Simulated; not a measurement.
Given this structure:

Space group F-43m (No. 216). a = 5.893 Å, b = 5.893 Å, c = 5.893 Å, α = 90.00°, β = 90.00°, γ = 90.00°
```
atom  site  symmetry       x       y       z
  Zn    4a      -43m  0.0000  0.0000  0.0000
  Se    4c      -43m  0.2500  0.7500  0.7500
```

Question: Give a crystallographic description of this input.

Answer: The stoichiometry is ZnSe. The structure has F-43m (No. 216) symmetry and a face-centred cubic lattice. The structure is of the kind named zinc blende (sphalerite type). It has 8 atoms to the cell (4 Zn, 4 Se). The polyhedra are ZnSe4 tetrahedra; they share corners. About every Zn there are four Se in a tetrahedral arrangement at 2.55 Å. The neighbours of Se are four Zn in a tetrahedral arrangement at 2.55 Å. The bonds build a three-dimensional framework.

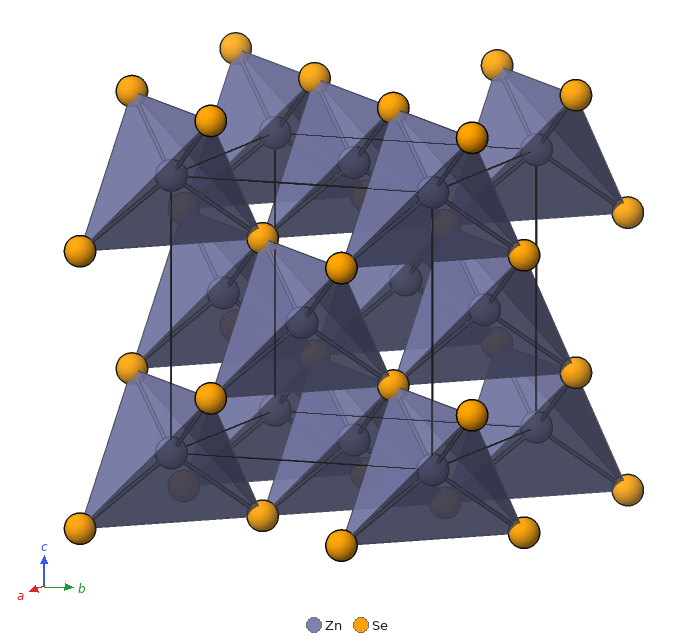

View slightly off an axis, drawn as a polyhedral model. The frame is the conventional unit cell; atoms at its boundary are shown with their periodic copies. Some atoms of the next cells are drawn as well.

Provenance: a structure as deposited in the Crystallography Open Database. The cell was then strained or its atoms displaced on purpose. It was the input of a calculation with the program.

At this level of theory the run's own cell isn't at rest (stretched, at -6 GPa), so its distances can differ from those at equilibrium, the more so the softer the solid.

Cost: the r2SCAN single point behind this (2 atoms in its input) took 1.7 s of wall time on 2 threads of Intel Xeon 6975P-C (Granite Rapids), with a peak memory of 0.55 GiB. Command: `dft run input.yaml --threads 2 --pin off --max-ram 5120MiB --backend cpu --events-out ev --progress --plain --runs-dir out`. The host was shared, so the time is rough. The program was a development build.
